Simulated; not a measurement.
**Geometry relaxation of B32CN31 (charge −1) (part 1 of 3)**

B32CN31 (defect cell, 64 atoms in the cell, total charge −1), computed with DFT PBE+D3(BJ), scalar-relativistic, plane waves, PAW, no spin polarisation.

The structure derives from an entry of the Crystallography Open Database.

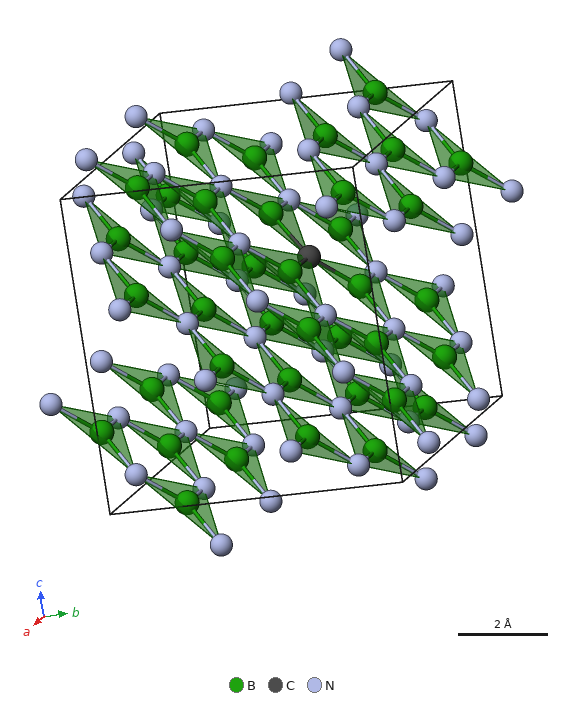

Figure 1. The structure as given in the input (polyhedral view of the cell of the calculation, seen slightly off an axis; polyhedra are completed across the faces of the cell).

**Input file**
```yaml
crystal:
  lattice:
    - [0.0, 8.6825123375, 0.0]
    - [5.0128508353, 4.3412561688, -6.6141239334]
    - [-5.0128508353, 4.3412561688, -6.6141239334]
  atoms:
    - { symbol: B, position: [0.2912805588, 0.8743693378, 0.8747927522] }
    - { symbol: B, position: [0.2909133684, 0.1247386222, 0.6251629281] }
    - { symbol: B, position: [0.5411327073, -0.0004735621, 0.7499768638] }
    - { symbol: B, position: [0.2905804922, 0.375062228, 0.3754877249] }
    - { symbol: B, position: [0.7908960478, 0.8747489011, 0.8751739782] }
    - { symbol: B, position: [0.5407736047, 0.249884818, 0.5003484079] }
    - { symbol: B, position: [0.790659553, 0.1250005975, 0.6254144904] }
    - { symbol: B, position: [0.0408410054, -0.0001445921, 0.7502340073] }
    - { symbol: B, position: [0.2908037988, 0.6248443973, 0.1252700439] }
    - { symbol: B, position: [0.5407054793, 0.4999900645, 0.2503765227] }
    - { symbol: B, position: [0.7902227856, 0.3754281331, 0.3758532513] }
    - { symbol: B, position: [0.0404321063, 0.2502534448, 0.5006466245] }
    - { symbol: B, position: [0.5410571076, 0.7496294362, 2.45491e-05] }
    - { symbol: B, position: [0.7905850164, 0.6250618981, 0.1254930951] }
    - { symbol: B, position: [0.0403820282, 0.5002714208, 0.250729938] }
    - { symbol: B, position: [0.0407885719, 0.7498640686, 0.0003299941] }
    - { symbol: B, position: [0.4545500299, 0.7536359079, 0.4979300942] }
    - { symbol: B, position: [0.4581569153, 0.0010988405, 0.2486914313] }
    - { symbol: B, position: [0.7084930545, 0.8749498995, 0.3751681882] }
    - { symbol: B, position: [0.4580257247, 0.2484506203, 0.0015937328] }
    - { symbol: B, position: [0.9606378307, 0.7507076884, 0.4993224543] }
    - { symbol: B, position: [0.7080292826, 0.1247451681, 0.1251145071] }
    - { symbol: B, position: [0.957955037, 8.56963e-05, 0.2496631053] }
    - { symbol: B, position: [0.2074001092, 0.876279378, 0.3735735221] }
    - { symbol: B, position: [0.4554325316, 0.4932517651, 0.7561486537] }
    - { symbol: B, position: [0.7083404282, 0.3749448616, 0.8754733901] }
    - { symbol: B, position: [0.9578568034, 0.2494231814, 0.0005316533] }
    - { symbol: B, position: [0.2078471335, 0.1247065514, 0.1250604372] }
    - { symbol: B, position: [0.7113297047, 0.6237081838, 0.6282017075] }
    - { symbol: B, position: [0.9605353533, 0.4990764776, 0.7511819711] }
    - { symbol: B, position: [0.2072519371, 0.3733764673, 0.8767842209] }
    - { symbol: B, position: [0.2089561584, 0.6250095828, 0.6253759284] }
    - { symbol: C, position: [0.5365606131, 0.6290596682, 0.626447712] }
    - { symbol: "N", position: [0.5411699988, 0.8775429387, 0.3726010616] }
    - { symbol: "N", position: [0.7950516044, 0.750967218, 0.4993596798] }
    - { symbol: "N", position: [0.5418006278, 0.1246958586, 0.1250592003] }
    - { symbol: "N", position: [0.0429302554, 0.6249108922, 0.6252729335] }
    - { symbol: "N", position: [0.7913969053, -0.0001257571, 0.2499646336] }
    - { symbol: "N", position: [0.0418852244, 0.8759804916, 0.3737319148] }
    - { symbol: "N", position: [0.2894329178, 0.7520714584, 0.4982576289] }
    - { symbol: "N", position: [0.5409677131, 0.3724327785, 0.8781183586] }
    - { symbol: "N", position: [0.7912922713, 0.2497033765, 0.0003363682] }
    - { symbol: "N", position: [0.0412622513, 0.1247226348, 0.1250645889] }
    - { symbol: "N", position: [0.2915606642, 0.0004404542, 0.249283433] }
    - { symbol: "N", position: [0.7949209636, 0.4991207402, 0.7514809588] }
    - { symbol: "N", position: [0.0417336572, 0.3735391572, 0.8764936353] }
    - { symbol: "N", position: [0.2914543199, 0.2490400428, 0.0009041852] }
    - { symbol: "N", position: [0.2893154553, 0.4980149434, 0.7525461366] }
    - { symbol: "N", position: [0.2075343142, -0.0002055505, 0.7501717942] }
    - { symbol: "N", position: [0.2072931449, 0.2500580742, 0.500474785] }
    - { symbol: "N", position: [0.4577618692, 0.1245387962, 0.6250098008] }
    - { symbol: "N", position: [0.2072263016, 0.5001131868, 0.250552016] }
    - { symbol: "N", position: [0.7076484246, -0.0003022021, 0.7501311041] }
    - { symbol: "N", position: [0.4573335424, 0.3750179378, 0.3754459328] }
    - { symbol: "N", position: [0.7073546698, 0.249931113, 0.500404517] }
    - { symbol: "N", position: [0.9571670205, 0.1251824148, 0.6255634295] }
    - { symbol: "N", position: [0.2074387351, 0.7498392719, 0.0003172623] }
    - { symbol: "N", position: [0.4576387757, 0.6247052714, 0.125089012] }
    - { symbol: "N", position: [0.7072983174, 0.5000299149, 0.2504140769] }
    - { symbol: "N", position: [0.9570849652, 0.3752801731, 0.375707707] }
    - { symbol: "N", position: [0.4578001808, 0.8745682394, 0.8749936443] }
    - { symbol: "N", position: [0.7075889535, 0.7497637513, 0.0001803215] }
    - { symbol: "N", position: [0.9570834323, 0.6252158638, 0.1256894299] }
    - { symbol: "N", position: [0.9576068516, 0.8747480946, 0.8751743524] }
  host:
    lattice:
      - [2.5064254176, 0.0, 0.0]
      - [-1.2532127088, 2.1706280844, 0.0]
      - [0.0, 0.0, 6.6141239334]
    atoms:
      - { symbol: B, position: [0.3333333333, 0.6666666667, 0.25] }
      - { symbol: B, position: [0.6666666667, 0.3333333333, 0.75] }
      - { symbol: "N", position: [0.3333333333, 0.6666666667, 0.75] }
      - { symbol: "N", position: [0.6666666667, 0.3333333333, 0.25] }
total_charge: -1
basis:
  ecutwfc: 420
  xc_grid: 2
kpoints:
  mp_grid: { grid: [2, 2, 2], shift: [0.0, 0.0, 0.0] }
hamiltonian:
  xc: pbe
  dispersion: d3bj
scf:
  occupations: { method: gaussian, width: 0.01 }
output:
  forces: true
  stress: false
  eigenvalues: true
  charged_corrections:
    defect_position: [0.54166667, 0.625, 0.625]
    epsilon: [[6.5653, 0.0, 0.0], [0.0, 6.5653, 0.0], [0.0, 0.0, 3.1722]]
  write_density: true
  write_potential: true
  elf: true
  volumetric_format: npy
relax:
  adjacent_minimum: "off"
  f_tol: 0.025
  max_steps: 60
```

Hardware: 4 threads of Intel Xeon @ 2.50GHz (Skylake/Cascade Lake), 189 GiB of memory available, shared host.

Launched with:
```bash
dft run input.yaml --threads 4 --pin off --max-ram 10240MiB --backend cpu --events-out ev --progress --plain --runs-dir out
```

**The program's output**
```
Engine: dft, x86_64-unknown-linux-gnu
Pseudopotentials: kind: paw
Pseudopotential: B, paw, valence charge 3, recommended cutoff 420 eV (normal), B.paw
Pseudopotential: C, paw, valence charge 4, recommended cutoff 420 eV (normal), C.paw
Pseudopotential: N, paw, valence charge 5, recommended cutoff 420 eV (normal), N.paw
Functional definition: PBE
  parameter kappa = 0.804
  parameter beta = 0.06672455060314922
  exchange = pbe_x(kappa = kappa, mu = beta*pi^2/3)
  correlation = pbe_c(beta = beta)
Crystal: 64 atoms, lattice volume = 575.748 Å³
Basis set: ecut = 420 eV, 11305 PW (Γ), exchange–correlation on 120×128×128 points (8 copies of the dense FFT grid, shifted against one another)
Bands: 192, of which v1, the nominal top of the filled ones, is band 128 counted from 1 (127 counted from 0)
Symmetry: 1 space group operations
Space group: P1 (ITA 1), of the structure as read, at distance tolerance 8.3e-5 Å
k-points: 8
Non-local potential: B, projectors of the file, l = 0: 2, l = 1: 2, l = 2: 1
Non-local potential: C, projectors of the file, l = 0: 2, l = 1: 2, l = 2: 1
Non-local potential: N, projectors of the file, l = 0: 2, l = 1: 2, l = 2: 1
PAW form: soft (Blöchl's): semilocal exchange-correlation on the pseudo side does not see the compensation charge
PAW one-centre angular grid: B, 110 points (default); XC on 64 Gauss nodes
PAW one-centre angular grid: C, 110 points (default); XC on 64 Gauss nodes
PAW one-centre angular grid: N, 110 points (default); XC on 64 Gauss nodes
Initial density: superposition of atomic densities (neutral atoms scaled as one to the charged cell's electrons: chi_scale 0, normalization atom), corrected by the library's trained network
Initial wavefunctions: pseudopotential atomic-orbital guess
Functional: x = pbe(κ = 0.804, μ = 0.2195149727645171), c = pbe(β = 0.06672455060314922)
SCF iter   1: F=—  HF=-17222.714671 eV  |F-HF|=—  |Δ(HF+E_count)|=         —  Δρ=7.67e-3  dr2=7.51e-1  ethr=1.77e-3  ⟨swp⟩=6.0  Hψ=6932  notcnv=0  defer=230
preconditioner: auto → Resta (q_TF=auto, 2.384 Å⁻¹)  ε∞=3.5  [insulator: Δε(μ)=3.028 eV  Ē_g=15.692 eV  σ=0.010 eV  W_gap=1.00  n_scr=128 (ndim 8)  ℏωp=24.8 eV  f_vac=0.020  D(μ)=0.00/eV (n_scr^D=0)  ε∞_Penn≈3.5]
SCF iter   2: F=—  HF=-17222.532291 eV  |F-HF|=—  |Δ(HF+E_count)|=   1.82e-1  Δρ=2.54e-3  dr2=1.03e-1  ethr=2.93e-4  ⟨swp⟩=2.0  Hψ=2583  notcnv=0  defer=469
SCF iter   3: F=—  HF=-17222.506006 eV  |F-HF|=—  |Δ(HF+E_count)|=   2.63e-2  Δρ=1.23e-3  dr2=2.06e-2  ethr=4.02e-5  ⟨swp⟩=2.0  Hψ=1560  notcnv=0  defer=469
SCF iter   4: F=—  HF=-17222.499605 eV  |F-HF|=—  |Δ(HF+E_count)|=   6.40e-3  Δρ=4.49e-4  dr2=1.68e-3  ethr=8.03e-6  ⟨swp⟩=2.0  Hψ=2587  notcnv=0  defer=469
SCF iter   5: F=—  HF=-17222.499434 eV  |F-HF|=—  |Δ(HF+E_count)|=   1.71e-4  Δρ=1.70e-4  dr2=2.20e-4  ethr=6.55e-7  ⟨swp⟩=2.0  Hψ=2110  notcnv=0  defer=469
SCF iter   6: F=-17222.499437 eV  HF=-17222.499437 eV  |F-HF|=7.90e-7  |Δ(HF+E_count)|=   2.49e-6  Δρ=5.25e-5  dr2=1.56e-5  ethr=6.10e-9  ⟨swp⟩=27.2  Hψ=18414  notcnv=0
SCF 1 converged in 6 iterations: F = -17222.499437 eV  dr2 = 1.56e-5
  greatest PAW one-centre occupation: 0.800 electrons in one spin orbital (limit 2), on the N atom at site 40 (counted from 0), in its partial waves of l = 0
relax step   1: F+E_penalty+E_count = -17222.49943747 eV  Δ(F+E_penalty+E_count) = +0.000e0 eV  max|allowed force component| = 2.787e0 eV/Å  Δτ_max = 0.0000 Å  (6 SCF iters, dr2 threshold 1.56e-5 eV, accepted)
Initial density: handed on by an earlier stage of this run
Initial wavefunctions: those handed on with the density
iter 1 solved again at ethr=1.89e-5 eV; its pass at ethr=3.10e-3 eV (dr2=4.83e-2 eV) is discarded
SCF iter   1: F=—  HF=-17222.654546 eV  |F-HF|=—  |Δ(HF+E_count)|=         —  Δρ=3.13e-3  dr2=4.81e-2  ethr=1.89e-5  ⟨swp⟩=2.0  Hψ=4459  notcnv=0  defer=469
preconditioner: auto → Resta (q_TF=auto, 2.384 Å⁻¹)  ε∞=3.5  [insulator: Δε(μ)=2.603 eV  Ē_g=15.704 eV  σ=0.010 eV  W_gap=1.00  n_scr=128 (ndim 8)  ℏωp=24.8 eV  f_vac=0.017  D(μ)=0.00/eV (n_scr^D=0)  ε∞_Penn≈3.5]
SCF iter   2: F=—  HF=-17222.643632 eV  |F-HF|=—  |Δ(HF+E_count)|=   1.09e-2  Δρ=1.39e-3  dr2=6.93e-3  ethr=1.88e-5  ⟨swp⟩=2.0  Hψ=1886  notcnv=0  defer=469
SCF iter   3: F=—  HF=-17222.642663 eV  |F-HF|=—  |Δ(HF+E_count)|=   9.68e-4  Δρ=3.70e-4  dr2=5.13e-4  ethr=2.71e-6  ⟨swp⟩=2.0  Hψ=1884  notcnv=0  defer=469
SCF iter   4: F=-17222.642687 eV  HF=-17222.642693 eV  |F-HF|=5.90e-6  |Δ(HF+E_count)|=   2.99e-5  Δρ=8.69e-5  dr2=5.67e-5  ethr=3.91e-8  ⟨swp⟩=20.4  Hψ=15343  notcnv=0
SCF 2 converged in 4 iterations: F = -17222.642687 eV  dr2 = 5.67e-5
  greatest PAW one-centre occupation: 0.799 electrons in one spin orbital (limit 2), on the N atom at site 40 (counted from 0), in its partial waves of l = 0
relax step   2: F+E_penalty+E_count = -17222.64268745 eV  Δ(F+E_penalty+E_count) = -1.432e-1 eV  max|allowed force component| = 1.255e0 eV/Å  Δτ_max = 0.0392 Å  (4 SCF iters, dr2 threshold 1.00e-4 eV, accepted)
SCF iter   1: F=—  HF=-17222.687413 eV  |F-HF|=—  |Δ(HF+E_count)|=         —  Δρ=3.37e-3  dr2=3.90e-2  ethr=2.16e-4  ⟨swp⟩=3.0  Hψ=2929  notcnv=0  defer=469
preconditioner: auto → Resta (q_TF=auto, 2.384 Å⁻¹)  ε∞=3.5  [insulator: Δε(μ)=2.691 eV  Ē_g=15.706 eV  σ=0.010 eV  W_gap=1.00  n_scr=128 (ndim 8)  ℏωp=24.8 eV  f_vac=0.017  D(μ)=0.00/eV (n_scr^D=0)  ε∞_Penn≈3.5]
SCF iter   2: F=—  HF=-17222.679224 eV  |F-HF|=—  |Δ(HF+E_count)|=   8.19e-3  Δρ=1.68e-3  dr2=7.65e-3  ethr=1.52e-5  ⟨swp⟩=2.0  Hψ=2569  notcnv=0  defer=472
SCF iter   3: F=—  HF=-17222.677973 eV  |F-HF|=—  |Δ(HF+E_count)|=   1.25e-3  Δρ=2.90e-4  dr2=2.68e-4  ethr=2.99e-6  ⟨swp⟩=2.0  Hψ=1878  notcnv=0  defer=473
SCF iter   4: F=-17222.677979 eV  HF=-17222.677980 eV  |F-HF|=2.87e-7  |Δ(HF+E_count)|=   6.79e-6  Δρ=6.50e-5  dr2=2.11e-5  ethr=3.84e-8  ⟨swp⟩=20.0  Hψ=14886  notcnv=0
SCF 3 converged in 4 iterations: F = -17222.677979 eV  dr2 = 2.11e-5
  greatest PAW one-centre occupation: 0.799 electrons in one spin orbital (limit 2), on the N atom at site 35 (counted from 0), in its partial waves of l = 0
relax step   3: F+E_penalty+E_count = -17222.67797926 eV  Δ(F+E_penalty+E_count) = -3.529e-2 eV  max|allowed force component| = 3.247e-2 eV/Å  Δτ_max = 0.0350 Å  (4 SCF iters, dr2 threshold 9.84e-5 eV, accepted)
iter 1 solved again at ethr=8.24e-9 eV; its pass at ethr=3.10e-3 eV (dr2=2.11e-5 eV) is discarded
SCF iter   1: F=—  HF=-17222.677996 eV  |F-HF|=—  |Δ(HF+E_count)|=         —  Δρ=6.50e-5  dr2=2.11e-5  ethr=8.24e-9  ⟨swp⟩=1.0  Hψ=3600  notcnv=0
preconditioner: auto → Resta (q_TF=auto, 2.384 Å⁻¹)  ε∞=3.5  [insulator: Δε(μ)=2.683 eV  Ē_g=15.704 eV  σ=0.010 eV  W_gap=1.00  n_scr=128 (ndim 8)  ℏωp=24.8 eV  f_vac=0.017  D(μ)=0.00/eV (n_scr^D=0)  ε∞_Penn≈3.5]
SCF iter   2: F=—  HF=-17222.677982 eV  |F-HF|=—  |Δ(HF+E_count)|=   1.37e-5  Δρ=3.39e-5  dr2=5.84e-6  ethr=8.24e-9  ⟨swp⟩=2.0  Hψ=1973  notcnv=0
SCF iter   3: F=—  HF=-17222.677986 eV  |F-HF|=—  |Δ(HF+E_count)|=   3.35e-6  Δρ=1.38e-5  dr2=1.22e-6  ethr=2.28e-9  ⟨swp⟩=2.0  Hψ=1839  notcnv=0
SCF iter   4: F=-17222.677986 eV  HF=-17222.677986 eV  |F-HF|=2.46e-8  |Δ(HF+E_count)|=   7.38e-7  Δρ=2.44e-6  dr2=3.06e-8  ethr=3.91e-11  ⟨swp⟩=9.5  Hψ=10038  notcnv=0
SCF 4 converged in 4 iterations: F = -17222.677986 eV  dr2 = 3.06e-8
relax step   4: F+E_penalty+E_count = -17222.67798629 eV  Δ(F+E_penalty+E_count) = -7.030e-6 eV  max|allowed force component| = 3.267e-2 eV/Å  Δτ_max = 0.0000 Å  (4 SCF iters, accepted)
SCF iter   1: F=—  HF=-17222.679673 eV  |F-HF|=—  |Δ(HF+E_count)|=         —  Δρ=1.40e-3  dr2=5.32e-3  ethr=2.69e-5  ⟨swp⟩=3.0  Hψ=2915  notcnv=0  defer=473
preconditioner: auto → Resta (q_TF=auto, 2.384 Å⁻¹)  ε∞=3.5  [insulator: Δε(μ)=2.700 eV  Ē_g=15.704 eV  σ=0.010 eV  W_gap=1.00  n_scr=128 (ndim 8)  ℏωp=24.8 eV  f_vac=0.017  D(μ)=0.00/eV (n_scr^D=0)  ε∞_Penn≈3.5]
SCF iter   2: F=—  HF=-17222.678696 eV  |F-HF|=—  |Δ(HF+E_count)|=   9.76e-4  Δρ=7.43e-4  dr2=1.37e-3  ethr=2.08e-6  ⟨swp⟩=2.0  Hψ=1811  notcnv=0  defer=473
SCF iter   3: F=—  HF=-17222.678460 eV  |F-HF|=—  |Δ(HF+E_count)|=   2.36e-4  Δρ=6.67e-5  dr2=1.57e-5  ethr=5.34e-7  ⟨swp⟩=2.0  Hψ=1839  notcnv=0  defer=473
SCF iter   4: F=—  HF=-17222.678500 eV  |F-HF|=—  |Δ(HF+E_count)|=   3.94e-5  Δρ=2.43e-5  dr2=2.47e-6  ethr=6.13e-9  ⟨swp⟩=2.0  Hψ=2069  notcnv=0  defer=473
SCF iter   5: F=—  HF=-17222.678500 eV  |F-HF|=—  |Δ(HF+E_count)|=   1.29e-7  Δρ=6.42e-6  dr2=1.82e-7  ethr=9.65e-10  ⟨swp⟩=2.0  Hψ=2067  notcnv=0  defer=473
SCF iter   6: F=-17222.678500 eV  HF=-17222.678500 eV  |F-HF|=1.25e-8  |Δ(HF+E_count)|=   1.60e-7  Δρ=2.05e-6  dr2=2.48e-8  ethr=3.91e-11  ⟨swp⟩=16.6  Hψ=11399  notcnv=0
SCF 5 converged in 6 iterations: F = -17222.678500 eV  dr2 = 2.48e-8
relax step   5: F+E_penalty+E_count = -17222.67849988 eV  Δ(F+E_penalty+E_count) = -5.136e-4 eV  max|allowed force component| = 4.628e-3 eV/Å  Δτ_max = 0.0085 Å  (6 SCF iters, accepted)
```

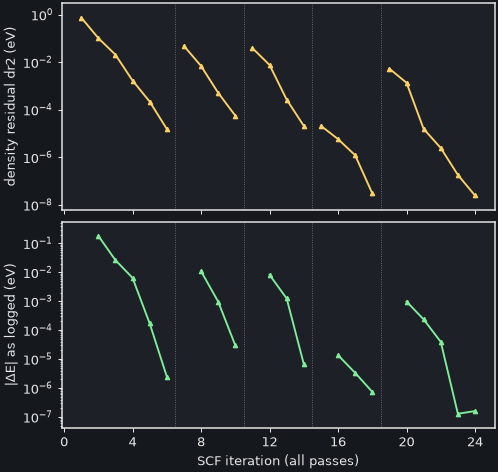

Figure 2. Convergence of the self-consistent field: density residual dr2 and size of the energy change against the SCF iteration. The dotted lines part the SCF passes of the relaxation: geometry steps, rejected trials and re-solves on a re-selected basis. The 5 passes take 4 to 6 iterations each, 24 in all.

The PBE+D3(BJ) relaxation behind this (64 atoms in its input) took 2.6 min on 4 threads of Intel Xeon at 2.5 GHz (Skylake/Cascade Lake). The machine was shared with other jobs. The program was a development build.
